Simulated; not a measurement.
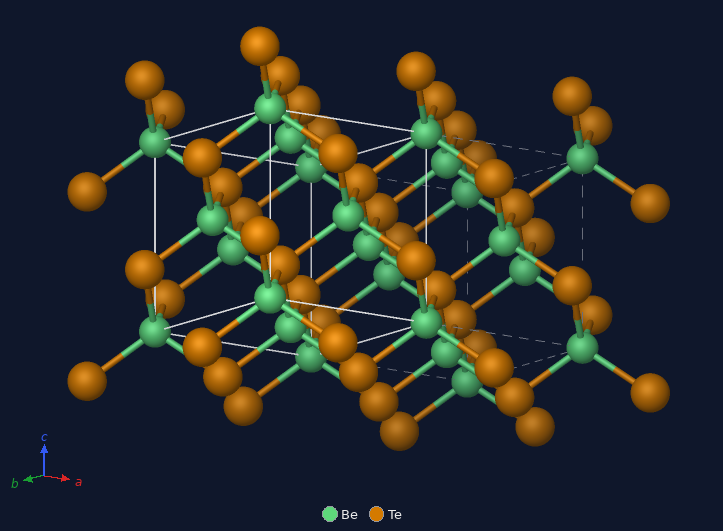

The crystal in a ball-and-stick representation, seen from a general direction. The drawing covers 2×1×1 cells, and the solid lines enclose one conventional unit cell. The first bonded neighbours in the surrounding cells are also shown.

BeTe, space group F-43m (No. 216), a = 5.69 Å, b = 5.69 Å, c = 5.69 Å, α = 90.00°, β = 90.00°, γ = 90.00°.

All computed values are from DFT PBE, scalar-relativistic, plane waves, PAW. Settings: a cutoff energy of 420 eV, k-points about 0.24 Å⁻¹ apart, Gaussian smearing of 0.02 eV, no spin polarisation.

> What does the calculation say: metal or gapped?

A semiconductor at this level, with a gap of 2.07 eV on the k-mesh (the true edges may lie between mesh points, so the gap can be somewhat smaller).

> How far is the cell from zero pressure?

The computed pressure is -0.9 GPa (stretched: it would shrink).

It goes back to a structure as deposited in the Crystallography Open Database. The cell was then strained or its atoms displaced on purpose. An electronic-structure calculation with the program was run on it.

Time and hardware: the PBE single point behind this (2 atoms in its input) took 3.7 s of wall time on one thread (processor not recorded). Command: `dft run input.yaml --threads 1 --pin off --max-ram 1331MiB --backend cpu --events-out ev --progress --plain --runs-dir out`. The program was a development build.
